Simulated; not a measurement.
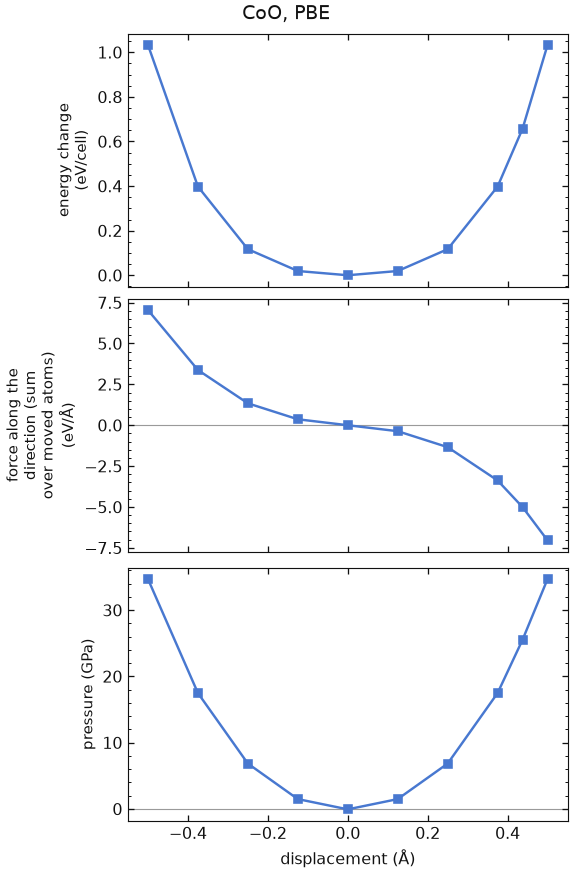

Energy change, force along the direction (sum over moved atoms) and pressure against displacement for CoO, space group I4/mmm (No. 139).

The points at displacement −0.375, −0.125, 0.25 and 0.5 follow from computed ones by symmetry.

The energy rises on both sides of the starting structure, which is therefore the lowest of these points. The energy change is 1.03 eV/cell at displacement −0.5000 Å and 1.03 eV/cell at 0.5000 Å; the lowest computed point is at displacement 0.0000 Å (0.00 eV/cell), in a single well. The force along the direction (sum over moved atoms) falls from 7.0 eV/Å at displacement −0.5000 Å to −7.0 eV/Å at 0.5000 Å, and changes sign near 0.00 Å. The pressure goes from 34.7 GPa at displacement −0.5000 Å to 34.7 GPa at 0.5000 Å, not monotonically, with a low of −0.1 GPa at 0.0000 Å.

Computed with an electronic-structure code: all atoms of one element of a crystal moved along a line, all else fixed, by plane-wave density functional theory with PAW datasets, free energies less that of the undisturbed cell, pressure positive in compression; scalar-relativistic. Level: PBE, collinear spin.

- wave cutoff: 420 eV
- k mesh: 22×22×22
- occupations: Gaussian
- smearing width: 0.15 eV
- k shift: (0, 0, 0) (mesh steps)
- start: as given
- moved element: Co
- direction: (0, 0, 1) (Cartesian unit vector)

Starting cell:
```xyz
2
Lattice="-1.5080 1.5080 2.1072 1.5080 -1.5080 2.1072 1.5080 1.5080 -2.1072" Properties=species:S:1:pos:R:3 pbc="T T T"
Co    0.0000    0.0000    0.0000
O     0.0000    0.0000    2.1072
```

Note: reference crystal is not relaxed; state may not be the lowest.

Cost: 5 of the runs behind this (PBE single point; inputs of 2 atoms) needed 1.9 to 2.3 min of wall time each (median 1.9 min), on one thread of Arm Neoverse V2. Launch command: `dft run input.yaml --threads 1 --pin off --max-ram 2560MiB --backend cpu --events-out ev --progress --plain --runs-dir out`. The hosts were shared, so the times are rough. The program was a development build.
